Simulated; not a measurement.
Zr$_{7}$ScO$_{16}$ (cell with a defect)

```yaml
crystal:
  lattice:
    - [-4.29744, 0.00000, -5.29176]
    - [5.18957, 5.24208, -0.01199]
    - [5.18957, -5.24208, -0.01199]
  atoms:
    - { symbol: Sc, position: [0.20658, 0.44532, 0.48525] }
    - { symbol: Zr, position: [0.21045, 0.94522, 0.98681] }
    - { symbol: Zr, position: [0.70783, 0.48702, 0.94109] }
    - { symbol: Zr, position: [0.71149, 0.98605, 0.44553] }
    - { symbol: Zr, position: [0.28824, 0.01541, 0.55412] }
    - { symbol: Zr, position: [0.29122, 0.51361, 0.05762] }
    - { symbol: Zr, position: [0.79273, 0.05880, 0.01683] }
    - { symbol: Zr, position: [0.78886, 0.55301, 0.51314] }
    - { symbol: O, position: [0.14888, 0.69658, 0.51779] }
    - { symbol: O, position: [0.15240, 0.19501, 0.02050] }
    - { symbol: O, position: [0.64951, 0.01785, 0.69537] }
    - { symbol: O, position: [0.65300, 0.51671, 0.19481] }
    - { symbol: O, position: [0.97471, 0.39056, 0.12903] }
    - { symbol: O, position: [0.97841, 0.89312, 0.63807] }
    - { symbol: O, position: [0.52681, 0.36287, 0.61118] }
    - { symbol: O, position: [0.52268, 0.86619, 0.10819] }
    - { symbol: O, position: [0.47623, 0.13501, 0.89174] }
    - { symbol: O, position: [0.48087, 0.63432, 0.38974] }
    - { symbol: O, position: [0.01937, 0.10444, 0.36254] }
    - { symbol: O, position: [0.02490, 0.61149, 0.86559] }
    - { symbol: O, position: [0.35046, 0.48291, 0.80724] }
    - { symbol: O, position: [0.34836, 0.97918, 0.30500] }
    - { symbol: O, position: [0.84952, 0.80651, 0.98074] }
    - { symbol: O, position: [0.84650, 0.30280, 0.48208] }
```

Spin-polarised.

These are results of an electronic-structure code, DFT PBE, scalar-relativistic, plane waves, PAW, not measurements.

What can the converged valence pseudo-density and electron localisation function tell about the bonding?

Answer. Zr–O (2.06 Å): ρ at the midpoint is about 0.74 e/Å³; the ELF peaks at about 0.85 in the valence shell of O, 0.6 Å from its nucleus, and drops to about 0.25 between the two atoms: no shared electron pair shows on this line.
Sc–O (2.09 Å): the density is about 0.51 e/Å³ at the midpoint; the ELF peaks at about 0.85 in the valence shell of O, 0.6 Å from its nucleus, and is about 0.15 at the midpoint (no shared electron pair shows on this line).
Zr–O (2.14 Å): the density is about 0.62 e/Å³ at the midpoint; the ELF peaks at about 0.85 in the valence shell of O, 0.6 Å from its nucleus, and drops to about 0.20 between the two atoms: no shared electron pair shows on this line.

Does the calculation make it a metal, or give it a gap?

Answer. It has no gap at the Fermi level at this level of theory.

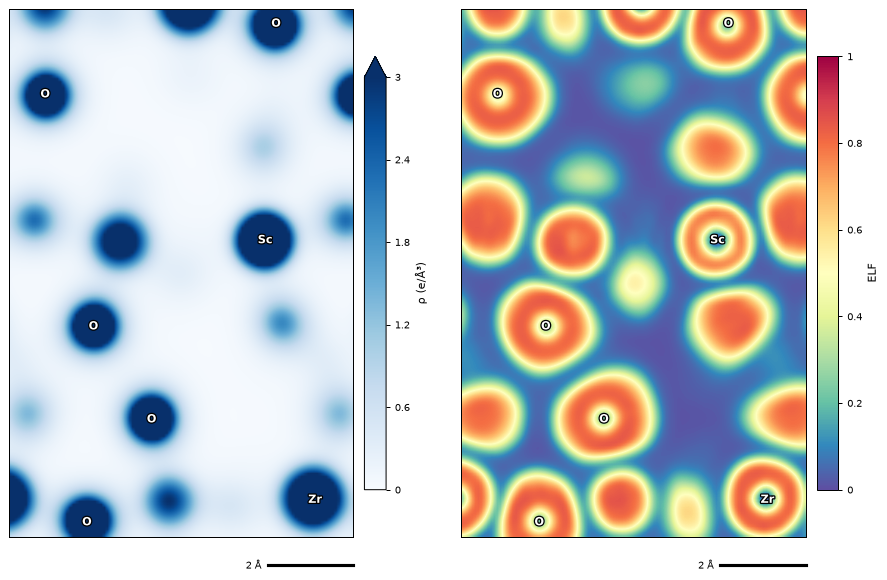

Computed valence pseudo-density and electron localisation function on the (110) plane of the calculation cell, in this order. Atoms just off the plane (Zr, 0.5 Å away and O, 0.6 Å away) can leave unmarked features too.

Timing: the PBE relaxation behind this (24 atoms in its input) took 71 s (wall time) on 8 threads of Arm Neoverse V2, with a peak memory of 1.5 GiB. The command was `dft run input.yaml --threads 8 --pin off --max-ram 16384MiB --backend cpu --events-out ev --progress --plain --runs-dir out`. The host was shared, and the program was a development build.
